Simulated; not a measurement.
# C: 7 runs along one coordinate

System: C (R3m, 8 atoms in the cell).
Method: DFT r2SCAN, scalar-relativistic, plane waves, PAW, no spin polarisation.

The 7 runs differ only in the geometry, by a shift of atoms along one path in a fixed cell. The shift s is measured from run 4: C1 moves along the Cartesian direction (0.58, 0.58, 0.58). The structure derives from an entry of the Crystallography Open Database.

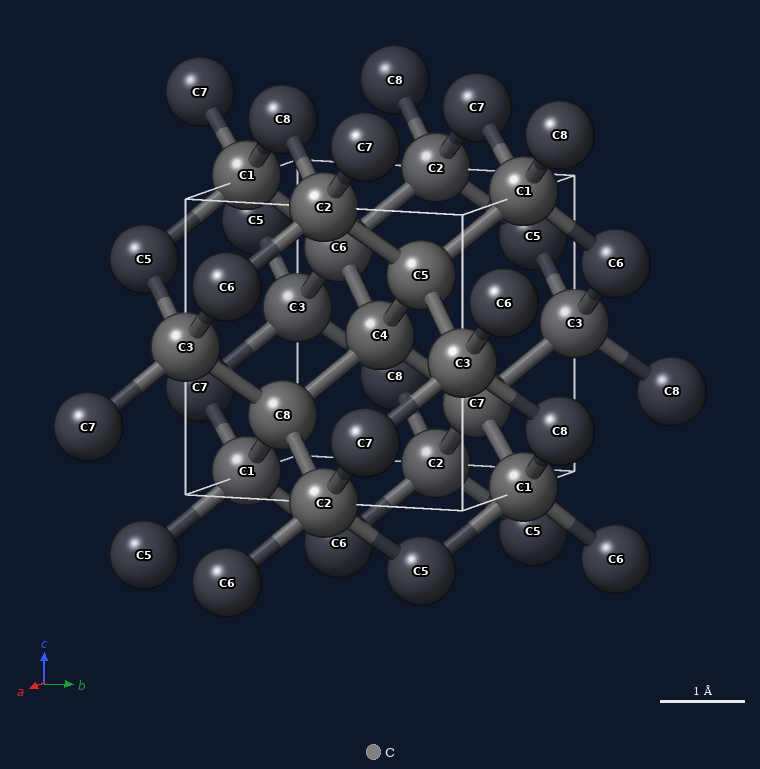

Figure 1. The structure of run 4 (ball-and-stick view of the cell of the calculation, seen slightly off an axis; neighbours outside the cell are drawn fainter; atoms are numbered from 1 in the order of the input). An atom can appear more than once, as a periodic image.

## Input of run 4
```yaml
crystal:
  lattice:
    - [3.5602834153, 0.0, 0.0]
    - [0.0, -3.5602834153, 0.0]
    - [0.0, 0.0, -3.5602834153]
  atoms:
    - { symbol: C, position: [0.4870268695, 0.0129731305, 0.0129731305] }
    - { symbol: C, position: [0.0, 0.5, 0.0] }
    - { symbol: C, position: [0.0, 0.0, 0.5] }
    - { symbol: C, position: [0.5, 0.5, 0.5] }
    - { symbol: C, position: [0.75, 0.75, 0.75] }
    - { symbol: C, position: [0.25, 0.25, 0.75] }
    - { symbol: C, position: [0.25, 0.75, 0.25] }
    - { symbol: C, position: [0.75, 0.25, 0.25] }
basis:
  ecutwfc: 500
kpoints:
  mp_grid: { grid: [6, 6, 6] }
hamiltonian:
  xc: r2scan
scf:
  occupations: { method: gaussian, width: 0.05 }
output:
  forces: true
  stress: true
  eigenvalues: true
```

Command:
```bash
dft run input.yaml --threads 1 --pin off --max-ram 2560MiB --backend cpu --events-out ev --progress --plain --runs-dir out
```

Run 6 differs from it as follows:
```diff
-    - { symbol: C, position: [0.4870268695, 0.0129731305, 0.0129731305] }
+    - { symbol: C, position: [0.5129731305, -0.0129731305, -0.0129731305] }
```

## Results, with one run withheld

```csv
run,shift s of C1 (Å),"free energy per atom, from the lowest run given (meV)",pressure (GPa),gap on the mesh (eV),force along the path (eV/Å)
1,−0.1200,94.13,3.37,2.51,7.282
2,−0.0800,60.61,2.27,3.05,6.107
3,−0.0400,33.29,1.35,3.59,4.800
4,0.0000,12.84,0.63,3.97,3.353
5,0.0400,0.00,0.17,4.19,1.758
6,0.1600,?,?,?,?
7,0.2000,41.49,1.81,4.00,−6.458
```

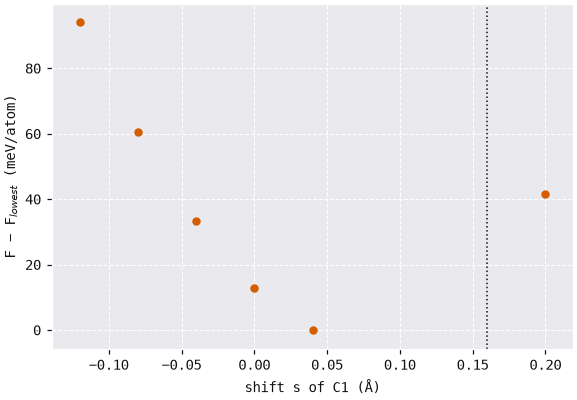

Figure 2. Free energy per atom of the runs given; the dotted line marks run 6.

Fit the runs given and predict run 6.

A cubic polynomial in the coordinate, fitted to the 6 runs given, misses them by at most 0.03 meV per atom. With x = s − 0.0000, it reads F = 12.809 − 419 x + 2401.2 x² + 2054.1 x³ (meV per atom). At run 6 it gives 15.65 meV per atom, and the run itself gives 15.25. The slope of the fit gives a force −dF/ds of −4.057 eV/Å along the path (summed over the atoms that move), and the printed forces give −4.080 eV/Å. The fit has its minimum at s = 0.0792 Å. The gap on the mesh lies between 2.51 eV (run 1) and 4.19 eV (run 5); run 6 has 4.15 eV. These are gaps of this functional on this mesh, which can miss the band edges; they aren't the measured gap.

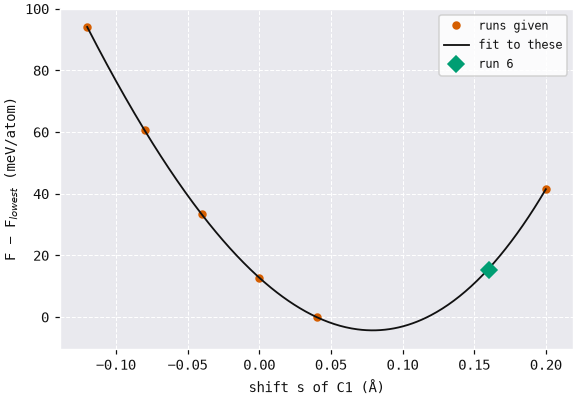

Figure 3. The fit and the withheld run.

## Output, shortened to warnings, some set-up lines, iterations and results (run 6)
```
Basis set: ecut = 500 eV, 1189 PW (Γ), exchange–correlation on 108×108×108 points (64 copies of the dense FFT grid, shifted against one another)
Symmetry: 6 space group operations
k-points: 32 of 216 (time reversal used)
Initial density: superposition of atomic densities (neutral atoms: chi_scale 0, normalization atom), corrected by the library's trained network
[...]
SCF iter   1: F=—  HF=-2012.063266 eV  |F-HF|=—  |Δ(HF+E_count)|=         —  Δρ=8.91e-3  dr2=9.75e-3  dr2_τ=1.55e0  ethr=1.77e-3  ⟨swp⟩=5.6  Hψ=3854  notcnv=0  defer=3
SCF iter   2: F=—  HF=-2012.288148 eV  |F-HF|=—  |Δ(HF+E_count)|=   2.25e-1  Δρ=6.18e-3  dr2=4.83e-3  dr2_τ=2.65e-4  ethr=3.05e-5  ⟨swp⟩=2.0  Hψ=1702  notcnv=0  defer=90
SCF iter   3: F=—  HF=-2012.287993 eV  |F-HF|=—  |Δ(HF+E_count)|=   1.55e-4  Δρ=2.01e-3  dr2=5.68e-4  dr2_τ=1.09e-4  ethr=1.51e-5  ⟨swp⟩=2.5  Hψ=1208  notcnv=0  defer=58
SCF iter   4: F=—  HF=-2012.288124 eV  |F-HF|=—  |Δ(HF+E_count)|=   1.31e-4  Δρ=4.37e-4  dr2=2.91e-5  dr2_τ=1.42e-6  ethr=1.78e-6  ⟨swp⟩=2.0  Hψ=1157  notcnv=0  defer=58
SCF iter   5: F=—  HF=-2012.288123 eV  |F-HF|=—  |Δ(HF+E_count)|=   6.16e-7  Δρ=3.54e-5  dr2=3.07e-7  dr2_τ=2.54e-8  ethr=9.09e-8  ⟨swp⟩=2.4  Hψ=1215  notcnv=0  defer=58
SCF iter   6: F=-2012.288123 eV  HF=-2012.288123 eV  |F-HF|=5.61e-9  |Δ(HF+E_count)|=   7.36e-8  Δρ=6.54e-6  dr2=9.52e-9  dr2_τ=2.61e-9  ethr=3.13e-10  ⟨swp⟩=8.8  Hψ=3379  …
SCF 1 converged in 6 iterations: F = -2012.288123 eV  dr2 = 9.52e-9
SCF converged after 6 iterations
Free energy (F): -2012.288123 eV
Harris-Foulkes:  -2012.288123 eV  (|F-HF|=5.61e-9)
Internal energy: -2012.288123 eV  (E = F + TS)
E sigma→0 (E₀):  -2012.288123 eV
Fermi energy:    15.656486 eV
--- Per-component energies (eV) ---
  E_band       = 123.010317
  E_kinetic    = 738.270975
  E_local      = -483.921150  (includes V_loc(G=0)·N_el)
  E_nonlocal   = 210.468811
  E_hartree    = 106.697029
  E_xc         = -383.864401
  E_vxc        = -530.469433  (∫ρ·V_xc dr)
  E_paw        = -805.895310  (= ΣΔE_a)
  E_vpaw       = -52.728168  (= ΣTr[D̂ρ^β])
  E_aug_tail   = 0.000034  (compensation charges beyond the density's cutoff)
  E_vtau       = 27.996383  (kinetic-family band-sum trace: ∫τ·v_τ [+ j·A + Jᵃ·Aᵃ] dr)
  E_ewald      = -1393.845922
  E_core_change = -0.198190  (= ΣΔE_core)
  E_smearing   = -0.000000  (= −TS)
  E_closure    = 0.000000  (closes the sum)
  Σ components = -2012.288123   (vs F -2012.288123, Δ=0.00e0)
--- Forces (eV/Å), atoms counted from 1 ---
  atom   1  C     -2.35565089    -2.35565089    -2.35565089
  atom   2  C      0.31102062     0.31102062    -0.29458096
  atom   3  C      0.31102062    -0.29458096     0.31102062
  atom   4  C     -0.29458096     0.31102062     0.31102062
  atom   5  C      0.94456571     0.94456571     0.94456571
  atom   6  C      0.43638483     0.43638483     0.21086239
  atom   7  C      0.43638483     0.21086239     0.43638483
  atom   8  C      0.21086239     0.43638483     0.43638483
  max |Σ_I F_I| component: 7.15e-6 eV/Å
--- Stress (GPa, compression-positive) ---
        0.769931       0.810925       0.810925
        0.810925       0.769931       0.810925
        0.810925       0.810925       0.769931
  P = ⅓ Tr σ = 0.7699 GPa (7.699 kbar)
```

Cost: 7 timed runs behind this (r2SCAN single point; inputs of 8 atoms) took 3.5 to 3.8 s of wall time each (median 3.5 s), on one thread of Intel Xeon 6975P-C (Granite Rapids). The hosts were shared, so the times are rough. The program was a development build.
